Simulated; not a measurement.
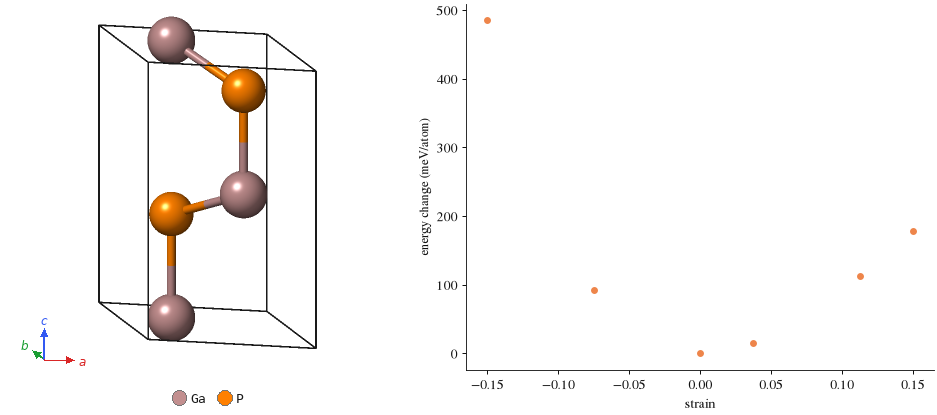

The plot gives the computed energy change against strain for GaP, space group P6_3mc (No. 186). The cell is drawn beside the plot.

Starting cell:
```yaml
crystal:
  lattice:
    - [3.88111, 0.00000, 0.00000]
    - [-1.94056, 3.36114, 0.00000]
    - [0.00000, 0.00000, 6.39368]
  atoms:
    - { symbol: Ga, position: [0.66667, 0.33333, 0.49995] }
    - { symbol: Ga, position: [0.33333, 0.66667, 0.99995] }
    - { symbol: P, position: [0.66667, 0.33333, 0.87405] }
    - { symbol: P, position: [0.33333, 0.66667, 0.37405] }
```

Calculation: homogeneous strain of a crystal along one Voigt pattern with engineering shear, fractional coordinates fixed, by plane-wave density functional theory with PAW datasets, free energies less that of the undisturbed cell, pressure positive in compression; scalar-relativistic. Level: PBE, no spin polarisation.

wave cutoff 420 eV; k mesh 9×9×4; occupations Gaussian; smearing width 0.05 eV; k shift (0, 0, 0) (mesh steps); start relaxed; strain pattern (0, 0, 1, 0, 0, 0) (xx yy zz yz xz xy with engineering shear).

From this curve and the settings, what does the calculation give for the tensile stress summed over the strain pattern, pressure and gap on the k mesh at the same points?

The tensile stress summed over the strain pattern rises from −63.4 GPa at strain −0.1500 to 14.3 GPa at 0.1500, and changes sign near 0.000. The pressure falls from 24.0 GPa at strain −0.1500 to −6.0 GPa at 0.1500, and changes sign near 0.001. The gap on the k mesh stays open and runs from 0.033 eV at strain −0.1500 to 0.130 eV at 0.1500, with its largest value, 1.286 eV, at 0.0000.

| strain | tensile stress summed over the strain pattern (GPa) | pressure (GPa) | gap on the k mesh (eV) |
| --- | --- | --- | --- |
| −0.1500 | −63.4 | 24.0 | 0.033 |
| −0.0750 | −21.5 | 8.3 | 0.746 |
| 0.0000 | 0.0 | 0.0 | 1.286 |
| 0.0375 | 6.1 | −2.4 | 1.160 |
| 0.1125 | 12.8 | −5.3 | 0.387 |
| 0.1500 | 14.3 | −6.0 | 0.130 |

Keep in mind: odd k mesh can miss points on the zone edge.

Timing: 6 of the runs behind this (PBE single point; inputs of 4 atoms) took 6.1 to 17 s of wall time each (median 7 s), on 1 to 2 threads of Intel Xeon at 2.5 GHz (Skylake/Cascade Lake), where recorded. Launch command of the longest: `dft run input.yaml --threads 2 --pin off --max-ram 5120MiB --backend cpu --events-out ev --progress --plain --runs-dir out`. Some hosts were shared, so the times are rough. The program was a development build.
